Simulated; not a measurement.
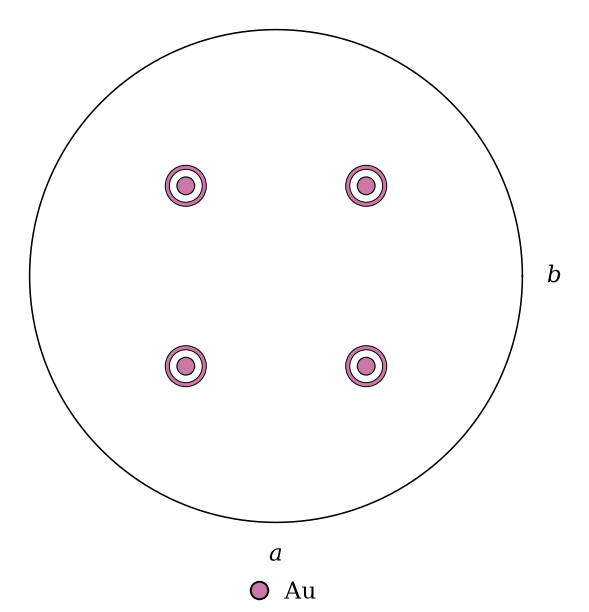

For Au, the input geometry of an electronic-structure calculation (not necessarily at equilibrium): directions from one gold atom at (0, 0, 0) to its bonded neighbours, in stereographic projection down c (filled: above the plane of the page or in it, open: below). All values are computed from the atomic coordinates in the standard setting (tolerance 0.002 Å).

Neighbours are counted up to 3.21 Å for Au.

```
Au
1.0
     3.31454    0.00000    0.00000
     0.00000    3.31454    0.00000
     0.00000    0.00000    3.31454
Au
2
Direct
  0.00000 0.00000 0.00000
  0.50000 0.50000 0.50000
```

Q: How many neighbours are there, and at what angles?

A: 8: 8 Au at 2.87 Å. Angles between bonds: 71° (12×), 109° (12×), 180° (4×).

Q: What is the site's symmetry in the crystal?

A: Point group m-3m (Oh), order 48: three fourfold axes, four threefold axes, six twofold axes, nine mirror planes, an inversion centre. In No. 229, Im-3m this is Wyckoff position 2a.

The PBE single point behind this needed 2.2 s on one thread (processor not recorded). The program was a development build.
